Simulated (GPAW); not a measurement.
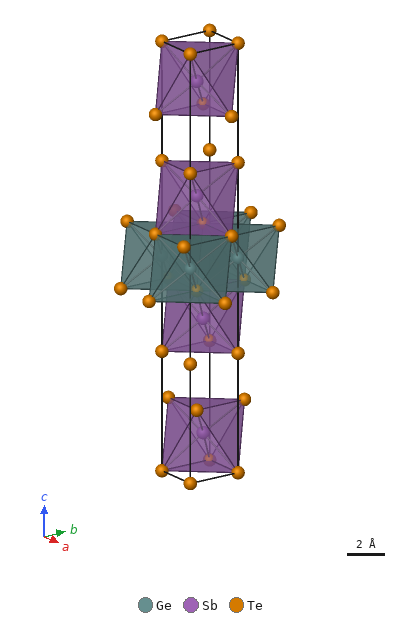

**Figure 1.** The structure as given in the input (polyhedral view of the cell of the calculation, seen slightly off an axis; polyhedra are completed across the faces of the cell).

# GeSb₄Te₇: single-point calculation

GeSb₄Te₇ (P-3m1, 12 atoms in the cell), computed with GLLB-SC model potential, plane waves, PAW (GPAW 26.7.0).

The structure derives from a Materials Project entry. The run did not end well. The geometry comes from this level: r2scan-rvv10.

### Input
```python
import json
from ase import Atoms
from gpaw import GPAW, PW, FermiDirac

atoms = Atoms(['Ge', 'Sb', 'Sb', 'Sb', 'Sb', 'Te', 'Te', 'Te', 'Te', 'Te', 'Te', 'Te'],
              cell=[[4.26565632, 0.0, 0.0], [-2.13282816, 3.69416673, 0.0], [0.0, 0.0, 24.22414076]],
              scaled_positions=[[0.0, 0.0, 0.5], [0.666666667, 0.333333333, 0.918211693], [0.333333333, 0.666666667, 0.34802427], [0.333333333, 0.666666667, 0.081788307], [0.666666667, 0.333333333, 0.65197573], [0.333333333, 0.666666667, 0.847799849], [0.666666667, 0.333333333, 0.152200151], [0.0, 0.0, 0.721945412], [0.666666667, 0.333333333, 0.430888813], [0.333333333, 0.666666667, 0.569111187], [0.0, 0.0, 0.0], [0.0, 0.0, 0.278054588]],
              pbc=True)
calc = GPAW(mode=PW(400), xc='GLLBSC', kpts={'size': (6, 6, 2), 'gamma': True},
            occupations=FermiDirac(0.02), maxiter=100, legacy_gpaw=True, txt='gpaw.txt')
atoms.calc = calc
res = {'energy': atoms.get_potential_energy(force_consistent=True)}
res['electrons'] = calc.get_number_of_electrons()
res['k'] = calc.get_ibz_k_points().tolist()
res['levels'] = [calc.get_eigenvalues(kpt=i).tolist() for i in range(len(res['k']))]
points = [[0.0, 0.0, 0.0], [0.5, 0.0, 0.0], [0.333333, 0.333333, 0.0], [0.0, 0.0, 0.5], [0.5, 0.0, 0.5], [0.333333, 0.333333, 0.5]]
bands = calc.fixed_density(kpts=points, symmetry='off', nbands=round(res['electrons']) // 2 + 6, convergence={'bands': -2}, txt='bands.txt')
res['points'] = [bands.get_eigenvalues(kpt=i).tolist() for i in range(len(points))]
homo, lumo = bands.get_homo_lumo()
potential = calc.hamiltonian.xc.response.calculate_discontinuity_potential(homo, lumo)
res['discontinuity'] = bands.hamiltonian.xc.response.calculate_discontinuity(potential)
json.dump(res, open('results.json', 'w'))
print('free energy (eV):', round(res['energy'], 5))
```

Launch command:
```bash
python run.py
```

### What the program printed
```
___ ___ ___ _ _ _
 |   |   |_  | | | |
 | | | | | . | | | |
 |__ |  _|___|_____|  26.7.0
 |___|_|

OpenMP: False

Versions:

Paths:

Git-hashes:

OMP_NUM_THREADS: 1

Input parameters:
  kpts: {gamma: True,
         size: (6, 6, 2)}
  maxiter: 100
  mode: {ecut: 400.0,
         name: pw}
  occupations: {fixmagmom: False,
                name: fermi-dirac,
                width: 0.02}
  xc: GLLBSC

System changes: positions, numbers, cell, pbc, initial_charges, initial_magmoms

Initialize ...

species:
  Ge:
    name:    Germanium
    id:
    Z:       32.0
    valence: 4
    core:    28
    charge:  0.0  # [|e|]
    compensation charges:
      type: gauss
      rc: 0.32  # [Å]
      lmax: 2
    cutoffs:
      filter: 1.77  # [Å]
      core: 3.42  # [Å]
    projectors
    | kind |    occ | energy [eV] | rcut [Å] |
    |------|--------|-------------|----------|
    |   4s |  2.000 |     -13.001 |    1.005 |
    |   4p |  2.000 |      -5.408 |    1.005 |
    |    s |        |      14.211 |    1.005 |
    |    p |        |      21.803 |    1.005 |
    |    d |        |       0.000 |    1.005 |

    Using partial waves for Ge as LCAO basis

  Sb:
    name:    Antimony
    id:
    Z:       51.0
    valence: 15
    core:    36
    charge:  0.0  # [|e|]
    compensation charges:
      type: gauss
      rc: 0.36  # [Å]
      lmax: 2
    cutoffs:
      filter: 2.23  # [Å]
      core: 2.23  # [Å]
    projectors
    | kind |    occ | energy [eV] | rcut [Å] |
    |------|--------|-------------|----------|
    |   5s |  2.000 |     -14.453 |    1.154 |
    |   5p |  3.000 |      -6.823 |    1.233 |
    |   4d | 10.000 |     -35.067 |    1.196 |
    |    s |        |      12.758 |    1.154 |
    |    p |        |      20.389 |    1.233 |
    |    d |        |      -7.855 |    1.196 |

    Using partial waves for Sb as LCAO basis

  Te:
    name:    Tellurium
    id:
    Z:       52.0
    valence: 6
    core:    46
    charge:  0.0  # [|e|]
    compensation charges:
      type: gauss
      rc: 0.36  # [Å]
      lmax: 2
    cutoffs:
      filter: 2.09  # [Å]
      core: 3.17  # [Å]
    projectors
    | kind |    occ | energy [eV] | rcut [Å] |
    |------|--------|-------------|----------|
    |   5s |  2.000 |     -17.259 |    1.180 |
    |   5p |  4.000 |      -8.515 |    1.196 |
    |    s |        |       9.952 |    1.180 |
    |    p |        |      18.697 |    1.196 |
    |    d |        |       0.000 |    1.238 |

    Using partial waves for Te as LCAO basis

Reference energy: -2054855.529406  # eV

Spin-paired calculation

Convergence criteria:
 Maximum [total energy] change in last 3 cyles: 0.0005 eV / valence electron
 Maximum integral of absolute [dens]ity change: 0.0001 electrons / valence electron
 Maximum integral of absolute [eigenst]ate change: 4e-08 eV^2 / valence electron
 Maximum number of scf [iter]ations: 100
 (Square brackets indicate name in SCF output, whereas a 'c' in
 the SCF output indicates the quantity has converged.)

Symmetries present (total): 4

  ( 1  0  0)  ( 1  0  0)  (-1  0  0)  (-1  0  0)
  ( 0  1  0)  (-1 -1  0)  ( 1  1  0)  ( 0 -1  0)
  ( 0  0  1)  ( 0  0 -1)  ( 0  0  1)  ( 0  0 -1)

72 k-points: 6 x 6 x 2 Monkhorst-Pack grid + [1/12,1/12,1/4]
26 k-points in the irreducible part of the Brillouin zone
       k-points in crystal coordinates                weights
   0:     0.00000000    0.00000000    0.00000000          1/72
   1:     0.00000000    0.00000000    0.50000000          1/72
   2:     0.00000000    0.16666667    0.00000000          2/72
   3:     0.00000000    0.16666667    0.50000000          2/72
   4:     0.00000000    0.33333333    0.00000000          2/72
   5:     0.00000000    0.33333333    0.50000000          2/72
   6:     0.00000000    0.50000000    0.00000000          1/72
   7:     0.00000000    0.50000000    0.50000000          1/72
   8:     0.16666667    0.00000000    0.00000000          4/72
   9:     0.16666667    0.00000000    0.50000000          4/72
          ...
  25:     0.50000000    0.50000000    0.50000000          2/72

Wave functions: Plane wave expansion
  Cutoff energy: 400.000 eV
  Number of coefficients (min, max): 6841, 6966
  Pulay-stress correction: 0.000000 eV/Ang^3 (de/decut=0.000000)
  Using FFTW library
  ScaLapack parameters: grid=1x1, blocksize=None
  Wavefunction extrapolation:
    Improved wavefunction reuse through dual PAW basis

Occupation numbers: Fermi-Dirac:
  width: 0.0200  # eV

Eigensolver
   Davidson(niter=2)

Densities:
  Coarse grid: 20*20*112 grid
  Fine grid: 40*40*224 grid
  Total Charge: 0.000000

Density mixing:
  Method: separate
  Backend: msr1
  Linear mixing parameter: 0.05
  old densities: 10
  Width of damping distribution: 1.1
  Damping of long wavelength oscillations: 20

Hamiltonian:
  XC and Coulomb potentials evaluated on a 40*40*224 grid
  Using the GLLBSC Exchange-Correlation functional
  External potential:
    NoExternalPotential

XC parameters: GLLBSC functional being used consists of
  -----------------------------------------------------------------------
  | Weight | Module     | Description                                   |
  -----------------------------------------------------------------------
  |  1.000 | SCREENING  | GGA_X_PBE_SOL with 2 nearest neighbor stencil |
  |  1.000 | RESPONSE   | eps=0.0500 eV                                 |
  |  1.000 | XC         | GGA_C_PBE_SOL with 2 nearest neighbor stencil |
  -----------------------------------------------------------------------

Memory estimate:
  Process memory now: 136.73 MiB
  Calculator: 272.87 MiB
    Density: 26.79 MiB
      Arrays: 8.89 MiB
      Localized functions: 11.07 MiB
      Mixer: 6.84 MiB
    Hamiltonian: 6.11 MiB
      Arrays: 5.81 MiB
      XC: 0.00 MiB
      Poisson: 0.00 MiB
      vbar: 0.30 MiB
    Wavefunctions: 239.97 MiB
      Arrays psit_nG: 187.93 MiB
      Eigensolver: 8.47 MiB
      Projections: 4.75 MiB
      Projectors: 34.36 MiB
      PW-descriptor: 4.47 MiB

Total number of cores used: 1

Number of atoms: 12
Number of atomic orbitals: 68
Number of bands in calculation: 68
Number of valence electrons: 106
Bands to converge: occupied

... initialized

Initializing position-dependent things.

Density initialized from atomic densities
Creating initial wave functions:
  68 bands from LCAO basis set

             Sb

         Te

       Te
             Sb

         Te

       Ge
             Te

         Sb

       Te

             Te
         Sb

       Te

Atomic positions and initial magnetic moments

Positions:
   0 Ge     0.000000    0.000000   12.112070    ( 0.0000,  0.0000,  0.0000)
   1 Sb     2.132828    1.231389   22.242889    ( 0.0000,  0.0000,  0.0000)
   2 Sb    -0.000000    2.462778    8.430589    ( 0.0000,  0.0000,  0.0000)
   3 Sb    -0.000000    2.462778    1.981251    ( 0.0000,  0.0000,  0.0000)
   4 Sb     2.132828    1.231389   15.793552    ( 0.0000,  0.0000,  0.0000)
   5 Te    -0.000000    2.462778   20.537223    ( 0.0000,  0.0000,  0.0000)
   6 Te     2.132828    1.231389    3.686918    ( 0.0000,  0.0000,  0.0000)
   7 Te     0.000000    0.000000   17.488507    ( 0.0000,  0.0000,  0.0000)
   8 Te     2.132828    1.231389   10.437911    ( 0.0000,  0.0000,  0.0000)
   9 Te    -0.000000    2.462778   13.786230    ( 0.0000,  0.0000,  0.0000)
  10 Te     0.000000    0.000000    0.000000    ( 0.0000,  0.0000,  0.0000)
  11 Te     0.000000    0.000000    6.735633    ( 0.0000,  0.0000,  0.0000)

Unit cell:
           periodic     x           y           z      points  spacing
  1. axis:    yes    4.265656    0.000000    0.000000    20     0.1847
  2. axis:    yes   -2.132828    3.694167    0.000000    20     0.1847
  3. axis:    yes    0.000000    0.000000   24.224141   112     0.2163

  Lengths:   4.265656   4.265656  24.224141
  Angles:   90.000000  90.000000 120.000000

Effective grid spacing dv^(1/3) = 0.2042

iter:   1   -49.862386
iter:   2   -51.744241   -0.68  -1.36
iter:   3  -247.945710   +0.11  -1.23
iter:   4   -82.985862   +0.79  -1.15
iter:   5   -66.918692   -0.20  -1.07
iter:   6   -63.513051   -0.19  -0.99
iter:   7   -51.246887   -0.93  -0.87
iter:   8   -51.543544   -1.27  -1.36
iter:   9   -51.794858   -1.94  -1.35
iter:  10   -51.307501   -2.03  -1.47
iter:  11   -51.521822   -2.33  -1.59
iter:  12   -51.724725   -2.40  -1.98
iter:  13   -52.619706   -2.24  -2.00
iter:  14   -51.559054   -2.21  -1.92
iter:  15   -51.885182   -2.58  -2.19
iter:  16   -51.635676   -3.17  -2.11
iter:  17   -51.909060   -2.88  -2.42
iter:  18   -51.661076   -3.05  -2.35
iter:  19   -51.683819   -3.54  -2.51
iter:  20   -51.638878c  -3.58  -2.52
```

### Outcome

| quantity | value |
| --- | --- |
| outcome | stopped at the time limit |
| space group (tolerance 0.01 Å) | P-3m1 (164) |
| hardware | 1 thread of Intel Xeon (Sapphire Rapids), 64 GiB of memory available, shared host |
| wall time | 4 min |
| peak memory | 0.52 GiB |

### What went wrong

The run was cut off by its time limit, so the output is incomplete.
